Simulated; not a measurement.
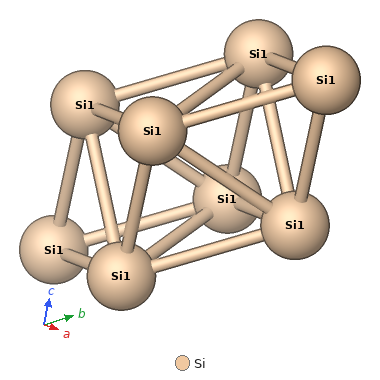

The system is Si (Fm-3m, No. 225; 1 atom in the cell); the picture shows the reference structure. The cell is strained homogeneously, by one strain along x and y and another along z, with fractional coordinates fixed (x, y and z along the cube axes). First axis: strain along x and y. Second axis: strain along z. The grid has 5 × 5 points. At 2 points there is no value. Points are written as (first, second). Energies are in meV/atom, from the lowest grid point. The reference cell is the one listed in the database, not relaxed at this level. Theory: DFT PBEsol, scalar-relativistic, plane waves, PAW. Settings: cutoff 420 eV, k-mesh 22×22×22, gaussian smearing 0.15 eV, no spin polarisation.

Its coordinates:

```
CELL_PARAMETERS angstrom
0.00000 1.91083 1.91083
1.91083 0.00000 1.91083
1.91083 1.91083 0.00000
ATOMIC_POSITIONS crystal
Si 0.00000 0.00000 0.00000
```

Range: strain along x and y from −8 to 8 %; strain along z from −8 to 8 %.

Question: What landscape does the calculation give?

Answer: The lowest grid point is at (4 %, −8 %). It lies at the edge of the scanned range, so the true minimum may lie outside. Some other grid points that lie below all their computed neighbours, which need not make them true minima: (0 %, 0 %) (6 meV/atom higher). The energy also falls towards the edge at (−4 %, 8 %) (0.5 meV/atom above the lowest), where a further well may lie outside the range. The highest grid point, (−8 %, −8 %), lies 329 meV/atom above the lowest.

```csv
"strain along z ↓, strain along x and y →",−8,−4,0,4,8
8,54,1,19,85,178
4,91,14,10,–,127
0,148,39,6,24,80
−4,225,79,15,–,39
−8,329,142,41,0,7
```

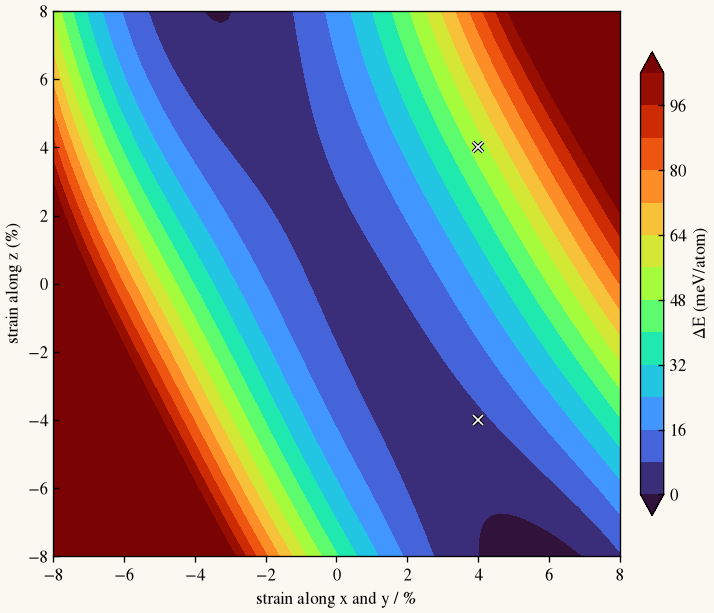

In the figure: filled contours, crosses at grid points without a value, one colour for all values above the top of the scale. Between grid points the surface is interpolated.
